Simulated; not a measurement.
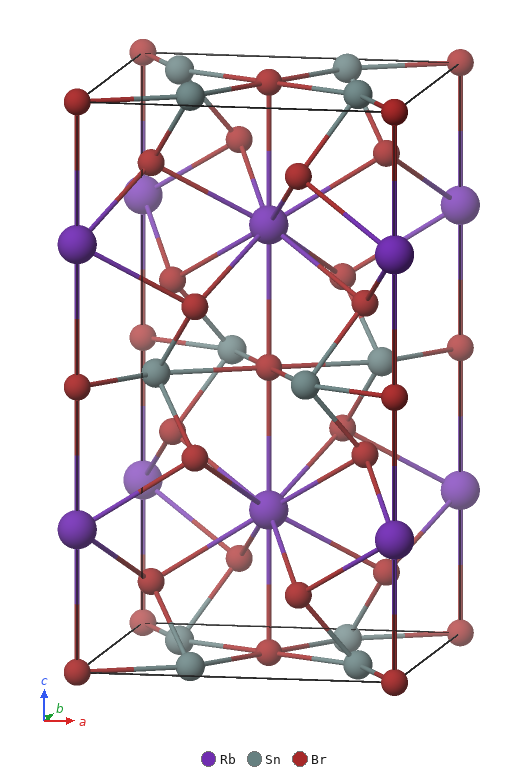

The structure above is drawn in ball-and-stick style and viewed slightly off an axis. The parallelepiped is the conventional unit cell.

Cell dimensions are a = 8.472 Å, b = 8.472 Å, c = 15.096 Å, α = 90.00°, β = 90.00°, γ = 90.00°.

A stick is drawn for Br–Rb up to 4.42 Å, Br–Sn up to 3.37 Å (cut-off distances).

The composition is RbSn2Br5.

Q: Which of the Bravais lattices applies?

A: Body-centred tetragonal.

Q: To which atoms is each Rb bonded?

A: Ten Br at about 3.6 to 3.8 Å.

Q: What is the coordination of Sn?

A: Each Sn has four Br at about 2.7 to 3.1 Å.

Q: What extended units do the bonds make?

A: With all bonds counted the structure is a three-dimensional framework. Leaving out the bonds to Rb, what remains is Sn2Br5 layers parallel to (001).

The initial geometry was a structure listed in the Materials Project. Earlier steps of the study may have refined or changed the cell and positions. It was run through an electronic-structure code as a DFT input.

Time and hardware: the run behind this (16 atoms in its input) took 92 s (wall time) on one thread (processor not recorded). The command was `dft run input.yaml --threads 1 --pin off --max-ram 2560MiB --backend cpu --events-out ev --progress --plain --runs-dir out`. The program was a development build.
